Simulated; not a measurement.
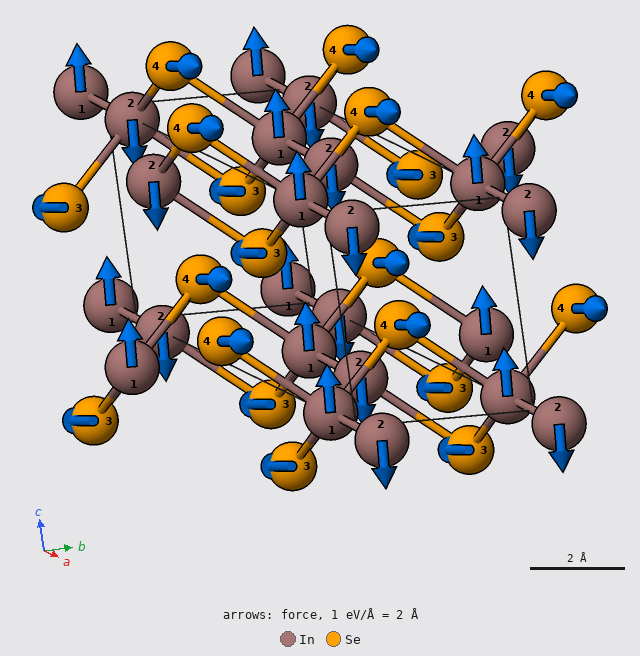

Starting geometry of a crystal of InSe (set up in C2/m) (coarse preliminary run) with the computed forces as blue arrows. The picture is a ball-and-stick view of the conventional cell (2 times the calculation's cell), seen slightly off an axis. Lengths and directions refer to the drawn axes.

These are results of an electronic-structure code, DFT PBE+D3(BJ), scalar-relativistic, plane waves, PAW, not measurements. (plane-wave cutoff 420 eV; k-point mesh 6 × 6 × 6; occupations gaussian; smearing width 0.1 eV; no spin polarisation; cell and atoms relaxed; force threshold 0.05 eV/Å; at most 70 steps)

### Is this structure relaxed? If not, where do the atoms go?

It isn't relaxed: the largest force vector, on Se atoms, is 0.78 eV/Å. The atoms end up moving mostly along the starting forces (cosine between the two patterns 0.97). The energy falls by 0.105 eV per cell of the calculation in 3 accepted moves (4 points after the start). The largest force component goes from 0.76 to 0.041 eV/Å. Pressure: 0.78 GPa at the start and −0.02 GPa at the end. At 1 point the geometry stayed and the basis and grid were re-selected for the new cell (energy shift of 0.1 meV per cell of the calculation at most each time). The largest moves relative to the cell, 0.084 Å, are those of Se3 and Se4. Se4 goes along [1 0 1]. By element the largest moves are Se 0.084 Å, In 0.049 Å. The volume changes by −0.7 %, with a 11.736 → 11.877 Å (+1.2 %), b 4.110 → 4.133 Å (+0.6 %), c 4.610 → 4.512 Å (−2.1 %), β 110.3° → 110.8°. Near-neighbour distances that change, for instance: In1–Se3 2.580 → 2.680 Å, In1–In2 2.739 → 2.804 Å, In1–Se4 2.779 → 2.730 Å. Among the angles between lasting bonds that change: Se4–In1–Se4 95.4° → 98.4°, In2–Se3–In2 95.4° → 98.4°. The space group stays C2/m (No. 12).

Cost: the PBE+D3(BJ) cell relaxation behind this (4 atoms in its input) needed 43 s on 2 threads of Arm Neoverse V1, with a peak memory of 0.53 GiB. Launch command: `dft run input.yaml --threads 2 --pin off --max-ram 5120MiB --backend cpu --events-out ev --progress --plain --runs-dir out`. The host was shared with other jobs. The program was a development build.
